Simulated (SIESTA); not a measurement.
## Energy of ZrO2 along an even scaling of the cell

System: ZrO2 (I4₁/amd, 6 atoms in the cell).
Method: Kohn-Sham DFT of a periodic cell, PBEsol, PseudoDojo 0.4 standard, converted to PSML, no spin polarisation (SIESTA 5.4.2).

The 7 runs differ only in the geometry, by an even scaling of the cell at fixed fractional positions. The structure derives from a Materials Project entry.

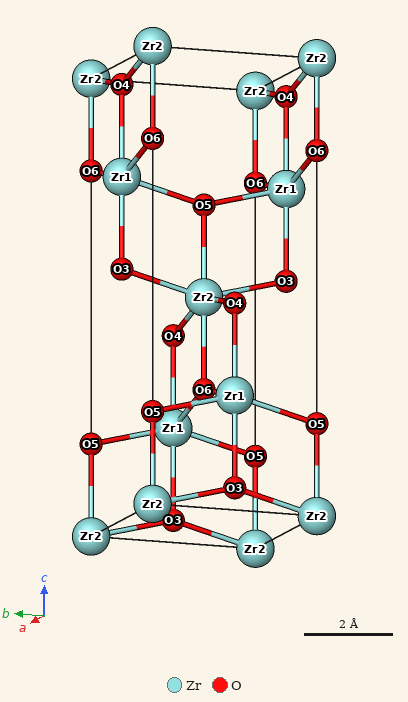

Figure 1. The structure of run 4 (ball-and-stick view of the cell 2 times as large as that of the calculation, set on its symmetry axes, seen at an oblique angle; atoms are numbered from 1 in the order of the input). An atom can appear more than once, as a periodic image.

**Input of run 4**
```
SystemName                      ZrO2
SystemLabel                     ZrO2
NumberOfSpecies                 2
NumberOfAtoms                   6
%block ChemicalSpeciesLabel
  1  40 Zr
  2   8 O
%endblock ChemicalSpeciesLabel

LatticeConstant                 1.0 Ang
%block LatticeVectors
    -2.0076021864     2.0076021864     5.3458867283
     2.0076021864    -2.0076021864     5.3458867283
     2.0076021864     2.0076021864    -5.3458867283
%endblock LatticeVectors
AtomicCoordinatesFormat         Fractional
%block AtomicCoordinatesAndAtomicSpecies
     0.7500000000     0.2500000000     0.5000000000  1  Zr
     0.0000000000     0.0000000000     0.0000000000  1  Zr
     0.5483924700     0.0483924700     0.5000000000  2  O
     0.9516075300     0.4516075300     0.5000000000  2  O
     0.2016075300     0.2016075300     0.0000000000  2  O
     0.7983924700     0.7983924700     0.0000000000  2  O
%endblock AtomicCoordinatesAndAtomicSpecies

%block kgrid.MonkhorstPack
    7   0   0  0.0
    0   7   0  0.0
    0   0   7  0.0
%endblock kgrid.MonkhorstPack
XC.Functional                   GGA
XC.Authors                      PBEsol
PAO.BasisSize                   DZP
PAO.EnergyShift                 0.003 Ry
Mesh.Cutoff                     800 Ry
OccupationFunction              FD
ElectronicTemperature           0.05 eV
MaxSCFIterations                120
SCF.MustConverge                false
SCF.Mixer.Method                Pulay
SCF.Mixer.Weight                0.25
SCF.Mixer.History               8
SCF.DM.Tolerance                5.0e-05
SCF.H.Tolerance                 1.0e-03 eV
WriteForces                     true
Charge.Mulliken                 end
%block PAO.Basis
  Zr 5
  n=4 0 2
    3.497 0.000
  n=5 0 2
    8.986 0.000
  n=4 1 2
    4.065 0.000
  n=5 1 1
    8.986
  n=4 2 2
    7.326 0.000
%endblock PAO.Basis
```

Command:
```bash
siesta < ZrO2.fdf > ZrO2.out 2>&1
```

Lattice vectors (Å) and fractional positions of run 4:
```
  -2.007602    2.007602    5.345887
   2.007602   -2.007602    5.345887
   2.007602    2.007602   -5.345887
Zr  0.750000  0.250000  0.500000
Zr  0.000000  0.000000  0.000000
O   0.548392  0.048392  0.500000
O   0.951608  0.451608  0.500000
O   0.201608  0.201608 -0.000000
O   0.798392  0.798392 -0.000000
```

Run 6 differs from it as follows:
```diff
-    -2.0076021864     2.0076021864     5.3458867283
-     2.0076021864    -2.0076021864     5.3458867283
-     2.0076021864     2.0076021864    -5.3458867283
+    -2.0340210343     2.0340210343     5.4162354105
+     2.0340210343    -2.0340210343     5.4162354105
+     2.0340210343     2.0340210343    -5.4162354105
```

**Results, with one run withheld**

```tsv
run	volume per atom (Å³)	free energy per atom, from the lowest run given (meV)	pressure (GPa)	gap on the mesh (eV)
1	13.502	54.56	17.01	3.74
2	13.790	28.89	11.91	3.70
3	14.077	11.71	7.33	3.66
4	14.364	2.40	3.20	3.61
5	14.652	0.00	−0.53	3.55
6	14.939	?	?	?
7	15.226	13.85	−6.98	3.43
```

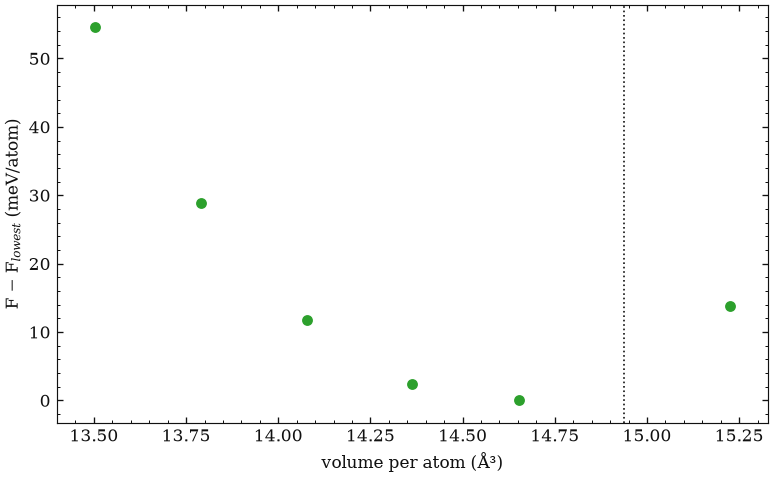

Figure 2. Free energy per atom of the runs given; the dotted line marks run 6.

Estimate the energy of run 6 from the others.

A cubic polynomial in V^(−2/3) (the Birch–Murnaghan form), fitted to the 6 runs given, misses them by at most 0.05 meV per atom. With x = V^(−2/3) − 0.17013 Å⁻², it reads F = 5.2087 + 3760.9 x + 6.6978e+05 x² − 3.0342e+05 x³ (meV per atom). At run 6 it gives 4.03 meV per atom, and the run itself gives 4.04. The slope of the fit gives a pressure −dF/dV of −3.92 GPa there, and the run prints −3.91 GPa. The fit has its minimum at 14.610 Å³ per atom, where V d²F/dV² gives 183 GPa. Cell shape and fractional positions are held, so this is the stiffness under even scaling; the relaxed bulk modulus wasn't computed. The gap on the mesh goes, without turning, from 3.74 eV in run 1 to 3.43 eV in run 7; run 6 has 3.49 eV. These are gaps of this functional on this mesh, which can miss the band edges; they aren't the measured gap.

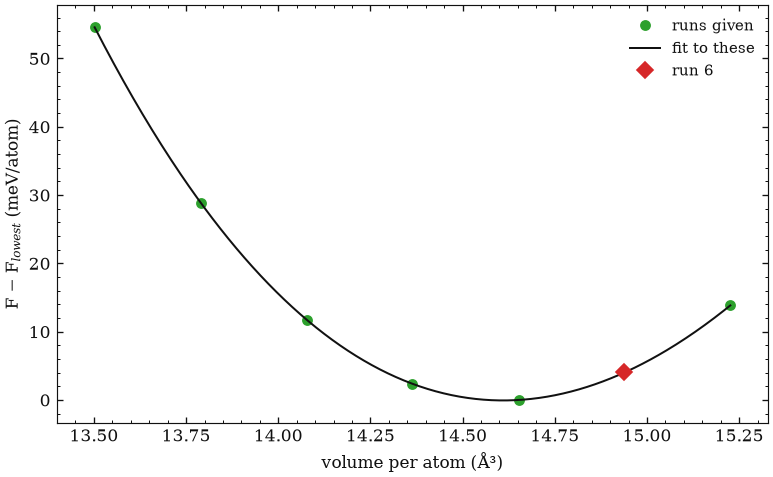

Figure 3. The fit and the withheld run.

**Some lines of the output (run 6)**
```
[...]
outcell: Cell volume (Ang**3)        :     89.6331
stepf: Fermi-Dirac step function
siesta: Etot    =     -4542.740062
siesta: FreeEng =     -4542.740062
        iscf     Eharris(eV)        E_KS(eV)     FreeEng(eV)     dDmax    Ef(eV) dHmax(eV)
siesta: E_KS(eV) =            -4557.5121
siesta: E_KS - E_eggbox =     -4557.5121
siesta: Etot    =     -4557.512128
siesta: FreeEng =     -4557.512128
siesta:         Fermi =      -6.775111
siesta: Cell volume =         89.633097 Ang**3
    Orbital volume contribution        =           4.756008 eV
```

Notes: Points of doubt noted for this run: mulliken charges of long orbitals. With a small basis of atomic orbitals these values can differ much from converged plane-wave results.

Timing: 7 timed runs behind this (PBEsol single point; inputs of 6 atoms) took 1.8 to 2.5 min of wall time each (median 2.3 min), on one thread of Arm Neoverse V1. The hosts were shared, so the times are rough.
